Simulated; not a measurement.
# WN2: a line through an energy map, part 2 of 2

One line of a two-coordinate grid on WN2 (R-3m, No. 166; 3 atoms in the cell): volume per atom is varied, at c/a of the conventional cell = 5.025.

DFT PBE+D3(BJ), scalar-relativistic, plane waves, PAW.

## (8) Grid point (12.86 Å³, 5.025)

input.yaml

```yaml
crystal:
  lattice:
    - [1.4925191777, 0.861706349, 5.0003372505]
    - [-1.4925191777, 0.861706349, 5.0003372505]
    - [0.0, -1.7234126981, 5.0003372505]
  atoms:
    - { symbol: W, position: [0.0, 0.0, 0.0] }
    - { symbol: "N", position: [0.260182733, 0.260182733, 0.260182733] }
    - { symbol: "N", position: [0.739817267, 0.739817267, 0.739817267] }
basis:
  ecutwfc: 520.0
kpoints:
  mp_grid: { grid: [15, 15, 15] }
hamiltonian:
  xc: pbe
  pseudopotentials: { kind: paw, paw: { folder: soft_1 } }
  dispersion: d3bj
scf:
  occupations: { method: gaussian, width: 0.03 }
output:
  forces: true
  stress: true
  eigenvalues: true
  write_density: true
  write_potential: true
  elf: true
  volumetric_format: npy
```

The run is started by

```sh
$ dft run input.yaml --threads 1 --pin off --max-ram 2048MiB --backend cpu --events-out ev --progress --plain --runs-dir out
```

What it wrote:

```text
Warning: RAYON_NUM_THREADS=1 ignored (pool sized by the plan → 1); use --threads N
basis.fft_grid_basis auto: the FFT boxes are laid along the combinations [[1, -1, 0], [0, 1, 0], [0, -1, 1]] of the cell's own vectors, 2.985, 5.289 and 2.985 Å long. The dense box has 24×40×24 points. Along the cell's own vectors, as sized, it would have 40×40×40, 2.78 times as many. Of the 12 symmetry operations that the crystal satisfies within crystal.symmetry.tolerance (time reversal apart; of a slab, those that keep its plane) the dense box along the cell's own vectors carries 12, and the one as laid loses 8 of those. basis.fft_grid_basis: typed keeps the cell's own vectors: state it where this run's energies or levels are differenced outside the engine with another run's, or held beside a run that keeps those vectors. Those combinations have planes normal to reciprocal vector 3, as the cell's own vectors have. Each planar average written beside output.write_density, output.write_potential has a row for each plane of the box: 24. The volumetric files lie along those combinations, not along the cell's own vectors: a cube or XSF file states them, and fields.json those of NumPy files.
Engine: dft, aarch64-unknown-linux-gnu
Pseudopotentials: kind: paw
Pseudopotential: W, paw, valence charge 14, recommended cutoff 420 eV (normal), <dir>
Pseudopotential: N, paw, valence charge 5, recommended cutoff 420 eV (normal), <dir>
Functional definition: PBE
  parameter kappa = 0.804
  parameter beta = 0.06672455060314922
  exchange = pbe_x(kappa = kappa, mu = beta*pi^2/3)
  correlation = pbe_c(beta = beta)
Crystal: 3 atoms, lattice volume = 38.586 Å³
Basis set: ecut = 520 eV, 1051 PW (Γ), FFT grids on a1−a2, a2, −a2+a3, exchange–correlation on 48×80×48 points (8 copies of the dense FFT grid, shifted against one another)
Bands: 16, of which v1, the nominal top of the filled ones, is band 12 counted from 1 (11 counted from 0)
Symmetry: 12 space group operations
Space group: R-3m (ITA 166), of the structure as read, at distance tolerance 3.4e-5 Å
k-points: 344 of 3375
Non-local potential: W, projectors of the file, l = 0: 3, l = 1: 2, l = 2: 2, l = 3: 1
Non-local potential: N, projectors of the file, l = 0: 2, l = 1: 2, l = 2: 1
PAW form: soft (Blöchl's): semilocal exchange-correlation on the pseudo side does not see the compensation charge
PAW one-centre angular grid: W, 590 points (default); XC on 64 Gauss nodes
PAW one-centre angular grid: N, 110 points (default); XC on 64 Gauss nodes
Initial density: superposition of atomic densities (chi_scale 0.1, normalization cell, long waves kept (reshape's long-wave potential 0.03 eV rms))
Initial wavefunctions: pseudopotential atomic-orbital guess
Functional: x = pbe(κ = 0.804, μ = 0.2195149727645171), c = pbe(β = 0.06672455060314922)
SCF iter   1: F=—  HF=-11156.450057 eV  |F-HF|=—  |Δ(HF+E_count)|=         —  Δρ=1.50e-1  dr2=1.06e1  ethr=3.10e-3  ⟨swp⟩=6.0  Hψ=30703  notcnv=0
preconditioner: auto → none  [insulator: Δε(μ)=2.098 eV  Ē_g=10.728 eV  σ=0.030 eV  W_gap=1.00  n_scr=10 (ndim 8)  ℏωp=23.9 eV  f_vac=0.029  D(μ)=0.00/eV (n_scr^D=0)  ε∞_Penn≈6.0]
SCF iter   2: F=—  HF=-11158.350696 eV  |F-HF|=—  |Δ(HF+E_count)|=    1.90e0  Δρ=2.34e-1  dr2=3.26e1  ethr=3.10e-3  ⟨swp⟩=4.3  Hψ=17972  notcnv=0  recentre
preconditioner: auto → LDOS  [metal: Δε(μ)=0.005 eV  Ē_g=8.958 eV  σ=0.030 eV  W_gap=0.09  n_scr=10 (ndim 8)  ℏωp=23.9 eV  f_vac=0.061  D(μ)=4.87/eV (n_scr^D=60)  β→1.0]
SCF iter   3: F=—  HF=-11154.485578 eV  |F-HF|=—  |Δ(HF+E_count)|=    3.87e0  Δρ=5.65e-2  dr2=1.50e0  ethr=3.10e-3  ⟨swp⟩=3.3  Hψ=15425  notcnv=0  defer=5
SCF iter   4: F=—  HF=-11154.207815 eV  |F-HF|=—  |Δ(HF+E_count)|=   2.78e-1  Δρ=5.84e-3  dr2=2.36e-2  ethr=3.10e-3  ⟨swp⟩=2.9  Hψ=11776  notcnv=0
SCF iter   5: F=—  HF=-11154.203089 eV  |F-HF|=—  |Δ(HF+E_count)|=   4.73e-3  Δρ=1.88e-3  dr2=2.35e-3  ethr=9.85e-5  ⟨swp⟩=2.2  Hψ=8906  notcnv=0
SCF iter   6: F=—  HF=-11154.202796 eV  |F-HF|=—  |Δ(HF+E_count)|=   2.94e-4  Δρ=5.46e-4  dr2=1.59e-4  ethr=9.79e-6  ⟨swp⟩=2.4  Hψ=7060  notcnv=0
SCF iter   7: F=—  HF=-11154.202773 eV  |F-HF|=—  |Δ(HF+E_count)|=   2.34e-5  Δρ=9.32e-5  dr2=4.82e-6  ethr=6.64e-7  ⟨swp⟩=2.6  Hψ=9447  notcnv=0
SCF iter   8: F=—  HF=-11154.202774 eV  |F-HF|=—  |Δ(HF+E_count)|=   1.13e-6  Δρ=2.49e-5  dr2=3.82e-7  ethr=2.01e-8  ⟨swp⟩=2.6  Hψ=8801  notcnv=0
SCF iter   9: F=-11154.202774 eV  HF=-11154.202774 eV  |F-HF|=7.77e-9  |Δ(HF+E_count)|=   7.53e-8  Δρ=3.68e-6  dr2=8.66e-9  ethr=4.17e-10  ⟨swp⟩=10.3  Hψ=40278  notcnv=0
SCF 1 converged in 9 iterations: F = -11154.202774 eV  dr2 = 8.66e-9
SCF converged after 9 iterations
Free energy (F): -11154.202774 eV
Harris-Foulkes:  -11154.202774 eV  (|F-HF|=7.77e-9)
Internal energy: -11154.202774 eV  (E = F + TS)
E sigma→0 (E₀):  -11154.202774 eV
Fermi energy:    10.641899 eV
--- Per-component energies (eV) ---
  E_band       = -232.595137
  E_kinetic    = 669.319119
  E_local      = -1779.950482  (includes V_loc(G=0)·N_el)
  E_nonlocal   = 45.279683
  E_hartree    = 705.782773
  E_xc         = -383.578384
  E_vxc        = -377.854693  (∫ρ·V_xc dr)
  E_paw        = -8832.337038  (= ΣΔE_a)
  E_vpaw       = -200.956993  (= ΣTr[D̂ρ^β])
  E_aug_tail   = 0.000012  (compensation charges beyond the density's cutoff)
  E_ewald      = -1577.986403
  E_disp       = -0.732053  (pairwise vdW)
  E_smearing   = -0.000000  (= −TS)
  E_closure    = 0.000000  (closes the sum)
  Σ components = -11154.202774   (vs F -11154.202774, Δ=0.00e0)
--- Forces (eV/Å), atoms counted from 1 ---
  atom   1  W     -0.00000000     0.00000000    -0.00000000
  atom   2  N      0.00000000    -0.00000000     0.96412509
  atom   3  N      0.00000000     0.00000000    -0.96412509
  max |Σ_I F_I| component: 1.05e-30 eV/Å
--- Stress (GPa, compression-positive) ---
       -2.391476       0.000000       0.000000
        0.000000      -2.391476       0.000000
        0.000000       0.000000     -10.094371
  P = ⅓ Tr σ = -4.9591 GPa (-49.591 kbar)
--- Band table (eV; the first three rows and the last of 344) ---
  k-point 0: bands = ["-64.6586", "-28.8170", "-28.5975", "-28.5975", "-5.7254", "-2.3057", "4.2613", "4.9784", "4.9784", "10.1193", "10.3607", "10.3607", "10.7566", "10.7566", "13.5007", "17.8408"]
  k-point 1: bands = ["-64.6567", "-28.8117", "-28.6285", "-28.6042", "-5.6197", "-2.3867", "4.3593", "4.9865", "5.0587", "9.6087", "9.8163", "10.2145", "11.2237", "11.3339", "13.5307", "17.7013"]
  k-point 2: bands = ["-64.6515", "-28.7968", "-28.7153", "-28.6233", "-5.3190", "-2.6022", "4.5977", "5.0689", "5.2796", "8.5590", "9.2138", "10.3704", "11.5654", "12.0293", "13.6241", "17.2260"]
  k-point 343: bands = ["-64.6567", "-28.8123", "-28.6285", "-28.6043", "-5.4937", "-2.6671", "4.9227", "5.0755", "5.2605", "8.7783", "9.6011", "9.7836", "11.1572", "11.3173", "13.8936", "17.7122"]
```

It took 47 s on 1 thread of Arm Neoverse N1, shared host; peak memory 0.48 GiB.

Axes a, b and c in the maps are those of this run's conventional cell (a, b, c = 2.985, 2.985, 15.001 Å).

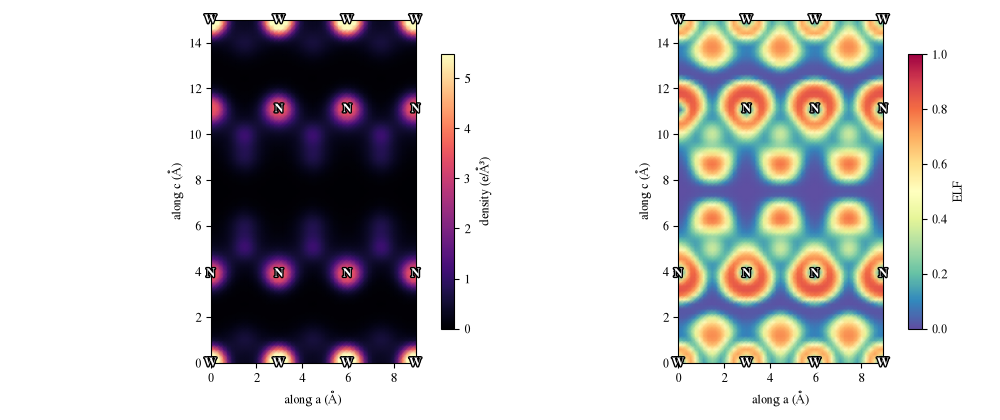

Density (left) and ELF (right) in a lattice plane of the grid's cell (edges 2.99 and 15.00 Å, at 0.000 of the third edge), which holds W and N. Only atoms in the plane are labelled. Both are smooth fields of the valence electrons: close to the nuclei they are not physical.

Outside the cores ELF peaks at 0.85 beside N, off the lines to its neighbours, 0.7 Å from N.

On the map this point reads 20 meV/atom.

## (9) Point (13.36 Å³, 5.025)

Changes to input.yaml since step 8:

```diff
@@ -2,5 +2,5 @@
   lattice:
-    - [1.4925191777, 0.861706349, 5.0003372505]
-    - [-1.4925191777, 0.861706349, 5.0003372505]
-    - [0.0, -1.7234126981, 5.0003372505]
+    - [1.5113877176, 0.8726001056, 5.0635518907]
+    - [-1.5113877176, 0.8726001056, 5.0635518907]
+    - [0.0, -1.7452002112, 5.0635518907]
   atoms:
@@ -23,5 +23 @@
   eigenvalues: true
-  write_density: true
-  write_potential: true
-  elf: true
-  volumetric_format: npy
```

The run is started by

```sh
$ dft run input.yaml --threads 1 --pin off --max-ram 2048MiB --backend cpu --events-out ev --progress --plain --runs-dir out
```

What it wrote, cut to the lines that bear on the results:

```text
Warning: RAYON_NUM_THREADS=1 ignored (pool sized by the plan → 1); use --threads N
[...]
[... 4 set-up lines as earlier in the session ...]
[...]
Crystal: 3 atoms, lattice volume = 40.068 Å³
Basis set: ecut = 520 eV, 1081 PW (Γ), FFT grids on a1−a3, a2−a3, a3, exchange–correlation on 48×48×80 points (8 copies of the dense FFT grid, shifted against one another)
Bands: 16, of which v1, the nominal top of the filled ones, is band 12 counted from 1 (11 counted from 0)
[... 2 set-up lines as earlier in the session ...]
k-points: 344 of 3375
[...]
SCF iter   1: F=—  HF=-11156.335655 eV  |F-HF|=—  |Δ(HF+E_count)|=         —  Δρ=1.46e-1  dr2=1.09e1  ethr=3.10e-3  ⟨swp⟩=6.0  Hψ=30466  notcnv=0
[...]
SCF iter   9: F=-11154.116580 eV  HF=-11154.116580 eV  |F-HF|=6.74e-9  |Δ(HF+E_count)|=   3.32e-8  Δρ=3.40e-6  dr2=7.49e-9  ethr=4.17e-10  ⟨swp⟩=5.2  Hψ=22907  notcnv=0
[...]
SCF converged after 9 iterations
Free energy (F): -11154.116580 eV
[...]
E sigma→0 (E₀):  -11154.116580 eV
Entropy (-TS):   -0.000000 eV (-0.000 meV/atom)
Fermi energy:    10.042787 eV
[...]
--- Forces (eV/Å), atoms counted from 1 ---
  atom   1  W     -0.00000000     0.00000000     0.00000000
  atom   2  N      0.00000000    -0.00000000     1.57666850
  atom   3  N      0.00000000     0.00000000    -1.57666850
[...]
--- Stress (GPa, compression-positive) ---
      -12.321261       0.000000       0.000000
        0.000000     -12.321261       0.000000
        0.000000       0.000000     -15.494645
  P = ⅓ Tr σ = -13.3791 GPa (-133.791 kbar)
--- Band table (eV; the first three rows and the last of 344) ---
  k-point 0: bands = ["-65.3269", "-29.4513", "-29.2609", "-29.2609", "-6.0561", "-2.8451", "3.9080", "4.5989", "4.5989", "9.5919", "9.7794", "9.7794", "10.1301", "10.1301", "12.7446", "16.9160"]
[...]
```

Wall time 32 s (1 thread of Arm Neoverse N1, shared host); peak memory 0.5 GiB.

That is 49 meV/atom from the zero.

## (10) Results

What follows sums up all 2 parts.

```
volume per atom (Å³)  step  energy (meV/atom)  slope (meV/atom per Å³)  pressure (GPa)  band gap on the k-mesh (eV)  largest force on an atom (eV/Å)
               11.38     3                136                     −214            34.2                         0.40                             1.59
               11.87     6                 56                     −115            18.4                         0.34                             0.60
               12.37     7                 20                      −34             5.5                         0.28                             0.24
               12.86     8                 20                       31            −5.0                         0.23                             0.96
               13.36     9                 49                       84           −13.4                         0.18                             1.58
```

Energies count from the relaxed crystal. Slopes come from the forces (and the stress, where the cell changes), not from differences of energies.

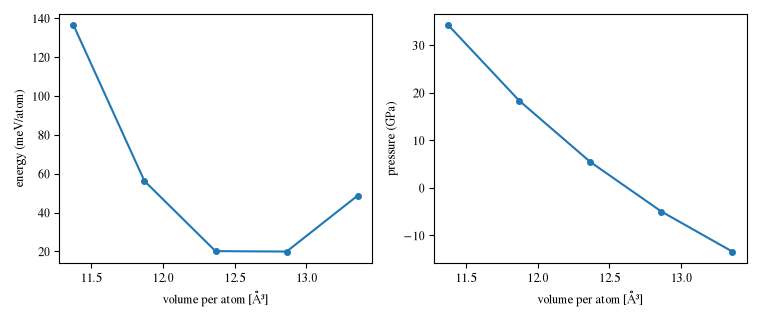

Energy and pressure along the line.

| run | outcome |
| --- | --- |
| step 4, run with spin_polarized true, initial_magnetization 40 (against step 3) | converged, 11 SCF cycles |

The lowest point of the line is at 12.86 Å³, 20 meV/atom from the zero. A fit to energies and slopes at the lowest point and its two neighbours puts the minimum at 12.614 Å³, with a curvature of about 130 meV/atom per (Å³)². V·d²E/dV² there is about 270 GPa, a bulk modulus under this line's constraint. The highest point computed, at 11.38 Å³, lies 117 meV/atom above the lowest. This is one cut through a surface in two coordinates; the map's lowest point lies off it. With the other coordinates free, the energies away from the reference would be the same or lower. The gap on the mesh closes on part of the grid. These runs have no spin-orbit coupling; with W it would split and shift bands.

These are semilocal Kohn-Sham gaps, which aren't the measured quantity. Such gaps usually fall short of the measured ones.
